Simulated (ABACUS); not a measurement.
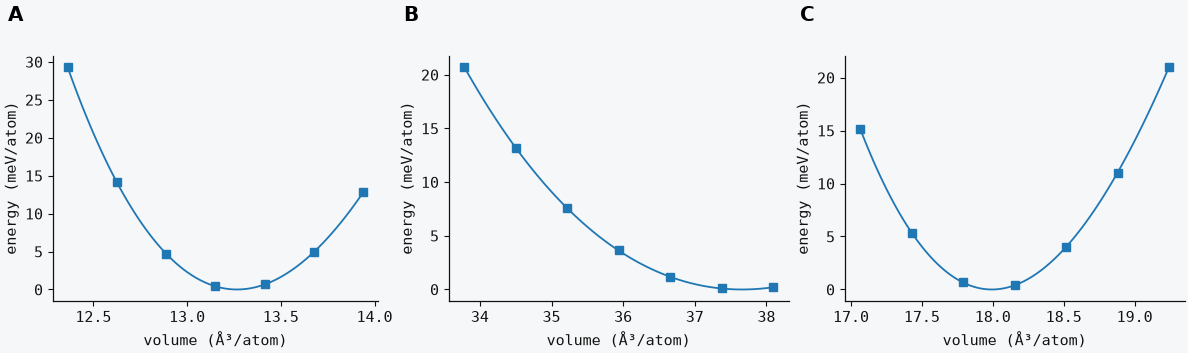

Each panel shows the energy against volume for one of these solids: Ag, Im-3m (No. 229); KBr, Fm-3m (No. 225); PbO₂, Fm-3m (No. 225).

Calculation (ABACUS 3.10.1): DFT in plane waves or numerical atomic orbitals with pseudopotentials, no spin polarisation; energies at scaled volumes of the given cell, shape and fractions fixed, counted from the fit's minimum, third-order Birch-Murnaghan fit. Level: PBE.

Match the panels to the solids.

Answer. A is PbO₂ (energy from 0.41 meV/atom to 29.33 meV/atom, V0 13.27 Å³/atom, B0 132 GPa); B is KBr (energy from 0.09 meV/atom to 20.70 meV/atom, V0 37.66 Å³/atom, B0 13.5 GPa); C is Ag (energy from 0.40 meV/atom to 20.99 meV/atom, V0 17.99 Å³/atom, B0 90.1 GPa).

For PbO₂, limits of the calculation: spin-orbit coupling left out, heavy elements.

Cost: 24 timed runs behind this (PBE equation of state) took 2.7 to 54 s of wall time each (median 6.1 s), on 4 MPI ranks of Intel Xeon 6975P-C (Granite Rapids) or Intel Xeon Platinum 8488C (Sapphire Rapids). The hosts were shared with other jobs, which can slow a run.
